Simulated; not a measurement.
## Run report: C8H, geometry relaxation (part 1 of 3)

The run: geometry relaxation of C8H (slab, 9 atoms in the cell). Method and program: DFT PBE+D3(BJ), scalar-relativistic, plane waves, PAW, no spin polarisation.

The structure derives from a Materials Project entry. The input holds or restrains some coordinates. It belongs to a series of runs on one base structure; here: H put at a top C site.

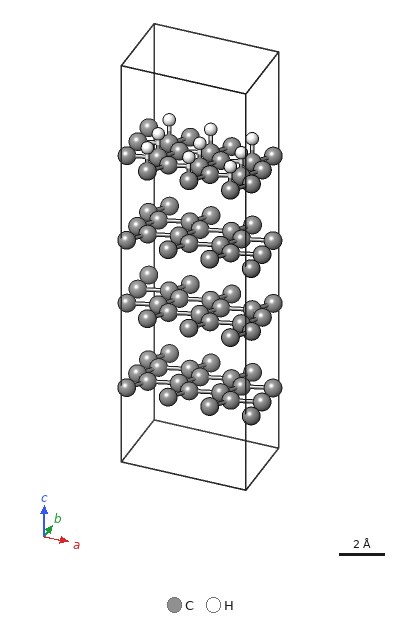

Fig. 1: The input geometry (ball-and-stick view of the 3 × 3 repeat of the cell, with the vacuum cut short, seen slightly off an axis). An atom can appear more than once, as a periodic image. Near neighbours in the periodic cell (some may lie outside the picture): C has 3 C at 1.42 Å; C has 3 C at 1.42 Å and 1 H at 1.08 Å; H has 1 C at 1.08 Å.

## The input
```yaml
crystal:
  lattice:
    - [2.4655379958, 0.0, 0.0]
    - [-1.2327689979, 2.1341461202, 0.0]
    - [0.0, 0.0, 29.1985170553]
  atoms:
    - { symbol: C, position: [0.0833101793, 0.1666203587, 0.2911106747] }
    - { symbol: C, position: [0.4166898206, 0.8333796413, 0.2911106747] }
    - { symbol: C, position: [0.5833101794, 0.1666203587, 0.4075389574] }
    - { symbol: C, position: [0.9166898206, 0.8333796413, 0.4075389574] }
    - { symbol: C, position: [0.0833101793, 0.1666203587, 0.5239644132] }
    - { symbol: C, position: [0.4166898206, 0.8333796413, 0.5239644132] }
    - { symbol: C, position: [0.5833101794, 0.1666203587, 0.640392696] }
    - { symbol: C, position: [0.9166898206, 0.8333796413, 0.640392696] }
    - { symbol: H, position: [0.5833101794, 0.1666203587, 0.6773808758] }
basis:
  ecutwfc: 420
kpoints:
  mp_grid: { grid: [12, 12, 1] }
hamiltonian:
  xc: pbe
  dispersion: d3bj
scf:
  occupations: { method: gaussian, width: 0.1 }
output:
  forces: true
  eigenvalues: true
  write_density: true
  write_potential: true
  elf: true
  volumetric_format: npy
relax:
  adjacent_minimum: "off"
  f_tol: 0.03
  max_steps: 70
  constraints: [{ sites: [0, 1, 2, 3] }]
efield:
  axis: 3
  dipole_correction: true
  ramp_width: 0.04
```

Run on 2 threads of Intel Xeon @ 2.50GHz (Skylake/Cascade Lake), 189 GiB of memory available, shared host.

Launch command:
```bash
dft run input.yaml --threads 2 --pin off --max-ram 5120MiB --backend cpu --events-out ev --progress --plain --runs-dir out
```

## The program's output
```
Engine: dft, x86_64-unknown-linux-gnu
Pseudopotentials: kind: paw
Pseudopotential: C, paw, valence charge 4, recommended cutoff 420 eV (normal), C.paw
Pseudopotential: H, paw, valence charge 1, recommended cutoff 420 eV (normal), H.paw
Functional definition: PBE
  parameter kappa = 0.804
  parameter beta = 0.06672455060314922
  exchange = pbe_x(kappa = kappa, mu = beta*pi^2/3)
  correlation = pbe_c(beta = beta)
Crystal: 9 atoms, lattice volume = 153.637 Å³
Basis set: ecut = 420 eV, 2887 PW (Γ), exchange–correlation on 36×36×400 points (8 copies of the dense FFT grid, shifted against one another)
Bands: 26, of which v1, the nominal top of the filled ones, is band 17 counted from 1 (16 counted from 0)
Symmetry: 2 space group operations
Space group: Cm (ITA 8), of the structure as read, at distance tolerance 5.4e-5 Å
k-points: 43 of 144 (time reversal used)
Non-local potential: C, projectors of the file, l = 0: 2, l = 1: 2, l = 2: 1
Non-local potential: H, projectors of the file, l = 0: 2, l = 1: 1
PAW form: soft (Blöchl's): semilocal exchange-correlation on the pseudo side does not see the compensation charge
PAW one-centre angular grid: C, 110 points (default); XC on 64 Gauss nodes
PAW one-centre angular grid: H, 110 points (default); XC on 64 Gauss nodes
Initial density: superposition of atomic densities (neutral atoms: chi_scale 0, normalization atom), corrected by the library's trained network
Initial wavefunctions: pseudopotential atomic-orbital guess
Functional: x = pbe(κ = 0.804, μ = 0.2195149727645171), c = pbe(β = 0.06672455060314922)
SCF iter   1: F=—  HF=-2022.020955 eV  |F-HF|=—  |Δ(HF+E_count)|=         —  Δρ=7.79e-3  dr2=3.70e-1  ethr=1.77e-3  p=0.015 e·Å  D=1.78e-2 V/Å  ΔV_dip=-0.52 eV  dr2_dipole=1.53e-1  V_vac-E_F(+/−)=3.68/4.20 eV  ⟨swp⟩=7.6  Hψ=6385  notcnv=0  defer=14
efield: sawtooth ramp at fractional position 0.9642 (placed from the atoms, in the widest stretch of the axis that holds none; the zero of the levels goes with the place), width 0.0400; the density the first Hamiltonian is built on has a dipole p = 0.015 e·Å; the dipole correction subtracts the counter field D = 1.78e-2 V/Å, which shifts the + side's vacuum level by -0.52 eV against the − side's; the planar-averaged density in the ramp window peaks in size at 8.1e-6 e/Å³
preconditioner: auto → LDOS  [insulator: Δε(μ)=0.128 eV  Ē_g=15.429 eV  σ=0.100 eV  W_gap=0.56  n_scr=18 (ndim 8)  ℏωp=17.2 eV  f_vac=0.508  D(μ)=1.11/eV (n_scr^D=10)  ε∞_Penn≈2.2  β→1.0]
SCF iter   2: F=—  HF=-2022.022196 eV  |F-HF|=—  |Δ(HF+E_count)|=   1.24e-3  Δρ=4.71e-3  dr2=3.33e-1  ethr=1.12e-3  p=0.066 e·Å  D=7.72e-2 V/Å  ΔV_dip=-2.25 eV  dr2_dipole=1.66e-1  V_vac-E_F(+/−)=3.02/5.27 eV  ⟨swp⟩=2.8  Hψ=2210  notcnv=0  defer=148
SCF iter   3: F=—  HF=-2021.984123 eV  |F-HF|=—  |Δ(HF+E_count)|=   3.81e-2  Δρ=1.95e-3  dr2=9.99e-2  ethr=1.01e-3  p=0.031 e·Å  D=3.67e-2 V/Å  ΔV_dip=-1.07 eV  dr2_dipole=6.26e-2  V_vac-E_F(+/−)=3.05/4.12 eV  ⟨swp⟩=2.1  Hψ=1665  notcnv=0  defer=135
SCF iter   4: F=—  HF=-2021.979750 eV  |F-HF|=—  |Δ(HF+E_count)|=   4.37e-3  Δρ=1.29e-3  dr2=1.13e-2  ethr=3.03e-4  p=0.039 e·Å  D=4.60e-2 V/Å  ΔV_dip=-1.34 eV  dr2_dipole=1.43e-3  V_vac-E_F(+/−)=3.00/4.34 eV  ⟨swp⟩=1.5  Hψ=1552  notcnv=0  defer=130
SCF iter   5: F=—  HF=-2021.979542 eV  |F-HF|=—  |Δ(HF+E_count)|=   2.08e-4  Δρ=7.86e-4  dr2=7.32e-3  ethr=3.42e-5  p=0.036 e·Å  D=4.27e-2 V/Å  ΔV_dip=-1.25 eV  dr2_dipole=5.10e-3  V_vac-E_F(+/−)=2.98/4.22 eV  ⟨swp⟩=2.0  Hψ=1197  notcnv=0  defer=128
SCF iter   6: F=—  HF=-2021.979341 eV  |F-HF|=—  |Δ(HF+E_count)|=   2.01e-4  Δρ=5.67e-4  dr2=6.30e-3  ethr=2.22e-5  p=0.037 e·Å  D=4.37e-2 V/Å  ΔV_dip=-1.28 eV  dr2_dipole=4.56e-3  V_vac-E_F(+/−)=2.96/4.24 eV  ⟨swp⟩=1.0  Hψ=1005  notcnv=0  defer=128
SCF iter   7: F=—  HF=-2021.979099 eV  |F-HF|=—  |Δ(HF+E_count)|=   2.41e-4  Δρ=2.97e-4  dr2=2.57e-3  ethr=1.91e-5  p=0.038 e·Å  D=4.47e-2 V/Å  ΔV_dip=-1.31 eV  dr2_dipole=2.02e-3  V_vac-E_F(+/−)=2.94/4.24 eV  ⟨swp⟩=1.2  Hψ=969  notcnv=0  defer=128
SCF iter   8: F=—  HF=-2021.978954 eV  |F-HF|=—  |Δ(HF+E_count)|=   1.45e-4  Δρ=1.03e-4  dr2=1.73e-4  ethr=7.77e-6  p=0.040 e·Å  D=4.68e-2 V/Å  ΔV_dip=-1.37 eV  dr2_dipole=1.35e-4  V_vac-E_F(+/−)=2.91/4.28 eV  ⟨swp⟩=1.0  Hψ=979  notcnv=0  defer=128
SCF iter   9: F=-2021.978934 eV  HF=-2021.978936 eV  |F-HF|=2.37e-6  |Δ(HF+E_count)|=   1.82e-5  Δρ=4.81e-5  dr2=4.38e-6  ethr=6.82e-8  p=0.041 e·Å  D=4.79e-2 V/Å  ΔV_dip=-1.40 eV  dr2_dipole=1.92e-8  V_vac-E_F(+/−)=2.89/4.29 eV  ⟨swp⟩=22.2  Hψ=11377  notcnv=0
SCF 1 converged in 9 iterations: F = -2021.978934 eV  dr2 = 4.38e-6
  greatest PAW one-centre occupation: 0.680 electrons in one spin orbital (limit 2), on the C atom at site 6 (counted from 0), in its partial waves of l = 0
relax step   1: F+E_penalty+E_count = -2021.97893356 eV  Δ(F+E_penalty+E_count) = +0.000e0 eV  max|allowed force component| = 3.053e0 eV/Å  Δτ_max = 0.0000 Å  (9 SCF iters, dr2 threshold 2.25e-5 eV, accepted)
Initial density: handed on by an earlier stage of this run
Initial wavefunctions: those handed on with the density
iter 1 solved again at ethr=3.03e-3 eV; its pass at ethr=3.10e-3 eV (dr2=9.99e-1 eV) is discarded
SCF iter   1: F=—  HF=-2022.581739 eV  |F-HF|=—  |Δ(HF+E_count)|=         —  Δρ=2.52e-2  dr2=1.02e0  ethr=3.03e-3  p=0.041 e·Å  D=4.79e-2 V/Å  ΔV_dip=-1.40 eV  dr2_dipole=5.23e-2  V_vac-E_F(+/−)=3.05/4.45 eV  ⟨swp⟩=1.0  Hψ=5712  notcnv=0  defer=74
efield: sawtooth ramp at fractional position 0.9642 (handed on by an earlier solve), width 0.0400; the density the first Hamiltonian is built on has a dipole p = 0.041 e·Å; the dipole correction subtracts the counter field D = 4.79e-2 V/Å, which shifts the + side's vacuum level by -1.40 eV against the − side's; the planar-averaged density in the ramp window peaks in size at 3.1e-6 e/Å³
preconditioner: auto → LDOS  [metal: Δε(μ)=0.082 eV  Ē_g=15.249 eV  σ=0.100 eV  W_gap=0.44  n_scr=18 (ndim 8)  ℏωp=17.2 eV  f_vac=0.516  D(μ)=1.47/eV (n_scr^D=12)  β→1.0]
SCF iter   2: F=—  HF=-2022.500269 eV  |F-HF|=—  |Δ(HF+E_count)|=   8.15e-2  Δρ=1.31e-2  dr2=6.44e-1  ethr=3.03e-3  p=0.030 e·Å  D=3.58e-2 V/Å  ΔV_dip=-1.05 eV  dr2_dipole=1.63e-2  V_vac-E_F(+/−)=3.18/4.22 eV  ⟨swp⟩=3.0  Hψ=2092  notcnv=0  defer=77
SCF iter   3: F=—  HF=-2022.330064 eV  |F-HF|=—  |Δ(HF+E_count)|=   1.70e-1  Δρ=1.96e-3  dr2=1.74e-2  ethr=1.95e-3  p=0.032 e·Å  D=3.80e-2 V/Å  ΔV_dip=-1.11 eV  dr2_dipole=3.48e-3  V_vac-E_F(+/−)=3.18/4.29 eV  ⟨swp⟩=2.6  Hψ=2115  notcnv=0  defer=159
SCF iter   4: F=—  HF=-2022.328269 eV  |F-HF|=—  |Δ(HF+E_count)|=   1.79e-3  Δρ=6.70e-4  dr2=1.82e-3  ethr=5.29e-5  p=0.031 e·Å  D=3.60e-2 V/Å  ΔV_dip=-1.05 eV  dr2_dipole=6.89e-4  V_vac-E_F(+/−)=3.22/4.27 eV  ⟨swp⟩=2.0  Hψ=1598  notcnv=0  defer=166
SCF iter   5: F=—  HF=-2022.328252 eV  |F-HF|=—  |Δ(HF+E_count)|=   1.71e-5  Δρ=2.40e-4  dr2=7.11e-4  ethr=5.51e-6  p=0.030 e·Å  D=3.52e-2 V/Å  ΔV_dip=-1.03 eV  dr2_dipole=2.05e-4  V_vac-E_F(+/−)=3.26/4.29 eV  ⟨swp⟩=2.0  Hψ=1547  notcnv=0  defer=166
SCF iter   6: F=—  HF=-2022.328186 eV  |F-HF|=—  |Δ(HF+E_count)|=   6.62e-5  Δρ=1.31e-4  dr2=2.93e-4  ethr=2.15e-6  p=0.029 e·Å  D=3.36e-2 V/Å  ΔV_dip=-0.98 eV  dr2_dipole=7.10e-5  V_vac-E_F(+/−)=3.29/4.27 eV  ⟨swp⟩=2.0  Hψ=1168  notcnv=0  defer=166
SCF iter   7: F=-2022.328130 eV  HF=-2022.328162 eV  |F-HF|=3.25e-5  |Δ(HF+E_count)|=   2.40e-5  Δρ=5.79e-5  dr2=3.55e-5  ethr=3.03e-7  p=0.028 e·Å  D=3.29e-2 V/Å  ΔV_dip=-0.96 eV  dr2_dipole=8.20e-6  V_vac-E_F(+/−)=3.31/4.27 eV  ⟨swp⟩=21.3  Hψ=11550  notcnv=0
SCF 2 converged in 7 iterations: F = -2022.328130 eV  dr2 = 3.55e-5
  greatest PAW one-centre occupation: 0.675 electrons in one spin orbital (limit 2), on the C atom at site 6 (counted from 0), in its partial waves of l = 0
relax step   2: F+E_penalty+E_count = -2022.32812952 eV  Δ(F+E_penalty+E_count) = -3.492e-1 eV  max|allowed force component| = 2.137e0 eV/Å  Δτ_max = 0.1910 Å  (7 SCF iters, dr2 threshold 1.00e-4 eV, accepted)
[... from here on the SCF iterations and repeated set-up lines of each step are left out, up to the last step ...]
SCF 3 converged in 11 iterations: F = -2022.461096 eV  dr2 = 3.83e-5
relax step   3: F+E_penalty+E_count = -2022.46109586 eV  Δ(F+E_penalty+E_count) = -1.330e-1 eV  max|allowed force component| = 2.770e0 eV/Å  Δτ_max = 0.2000 Å  (11 SCF iters, dr2 threshold 1.00e-4 eV, accepted)
SCF 4 converged in 7 iterations: F = -2022.562044 eV  dr2 = 1.37e-5
relax step   4: F+E_penalty+E_count = -2022.56204450 eV  Δ(F+E_penalty+E_count) = -1.009e-1 eV  max|allowed force component| = 1.233e-1 eV/Å  Δτ_max = 0.1959 Å  (7 SCF iters, dr2 threshold 1.00e-4 eV, accepted)
SCF 5 converged in 10 iterations: F = -2022.565928 eV  dr2 = 4.51e-10
relax step   5: F+E_penalty+E_count = -2022.56592803 eV  Δ(F+E_penalty+E_count) = -3.884e-3 eV  max|allowed force component| = 7.258e-2 eV/Å  Δτ_max = 0.0305 Å  (10 SCF iters, dr2 threshold 9.50e-7 eV, accepted)
SCF 6 converged in 11 iterations: F = -2022.573650 eV  dr2 = 5.86e-10
relax step   6: F+E_penalty+E_count = -2022.57364979 eV  Δ(F+E_penalty+E_count) = -7.722e-3 eV  max|allowed force component| = 1.104e-1 eV/Å  Δτ_max = 0.1947 Å  (11 SCF iters, accepted)
SCF 7 converged in 9 iterations: F = -2022.577059 eV  dr2 = 6.73e-9
relax step   7: F+E_penalty+E_count = -2022.57705885 eV  Δ(F+E_penalty+E_count) = -3.409e-3 eV  max|allowed force component| = 3.917e-2 eV/Å  Δτ_max = 0.0645 Å  (9 SCF iters, dr2 threshold 4.22e-6 eV, accepted)
SCF 8 converged in 9 iterations: F = -2022.577367 eV  dr2 = 8.34e-10
relax step   8: F+E_penalty+E_count = -2022.57736683 eV  Δ(F+E_penalty+E_count) = -3.080e-4 eV  max|allowed force component| = 2.755e-3 eV/Å  Δτ_max = 0.0189 Å  (9 SCF iters, accepted)
SCF 9 converged in 10 iterations: F = -2022.577804 eV  dr2 = 1.81e-9
relax step   9: F+E_penalty+E_count = -2022.57780418 eV  Δ(F+E_penalty+E_count) = -4.374e-4 eV  max|allowed force component| = 4.105e-2 eV/Å  Δτ_max = 0.0761 Å  (10 SCF iters, accepted)
SCF 10 converged in 8 iterations: F = -2022.577868 eV  dr2 = 3.80e-10
relax step  10: F+E_penalty+E_count = -2022.57786756 eV  Δ(F+E_penalty+E_count) = -6.338e-5 eV  max|allowed force component| = 3.958e-2 eV/Å  Δτ_max = 0.0112 Å  (8 SCF iters, accepted)
SCF 11 converged in 8 iterations: F = -2022.578077 eV  dr2 = 4.06e-9
relax step  11: F+E_penalty+E_count = -2022.57807749 eV  Δ(F+E_penalty+E_count) = -2.099e-4 eV  max|allowed force component| = 3.109e-2 eV/Å  Δτ_max = 0.0586 Å  (8 SCF iters, dr2 threshold 1.46e-6 eV, accepted)
SCF 12 converged in 9 iterations: F = -2022.578267 eV  dr2 = 6.15e-10
relax step  12: F+E_penalty+E_count = -2022.57826713 eV  Δ(F+E_penalty+E_count) = -1.896e-4 eV  max|allowed force component| = 3.100e-2 eV/Å  Δτ_max = 0.0722 Å  (9 SCF iters, accepted)
SCF 13 converged in 9 iterations: F = -2022.578501 eV  dr2 = 7.55e-10
relax step  13: F+E_penalty+E_count = -2022.57850122 eV  Δ(F+E_penalty+E_count) = -2.341e-4 eV  max|allowed force component| = 5.066e-2 eV/Å  Δτ_max = 0.0940 Å  (9 SCF iters, accepted)
SCF 14 converged in 8 iterations: F = -2022.578619 eV  dr2 = 3.19e-9
relax step  14: F+E_penalty+E_count = -2022.57861922 eV  Δ(F+E_penalty+E_count) = -1.180e-4 eV  max|allowed force component| = 3.344e-2 eV/Å  Δτ_max = 0.0822 Å  (8 SCF iters, dr2 threshold 2.55e-6 eV, accepted)
```

Cost: the PBE+D3(BJ) relaxation behind this (9 atoms in its input) took 6 min of wall time on 2 threads of Intel Xeon at 2.5 GHz (Skylake/Cascade Lake). The machine was shared, so the time is rough. The program was a development build.
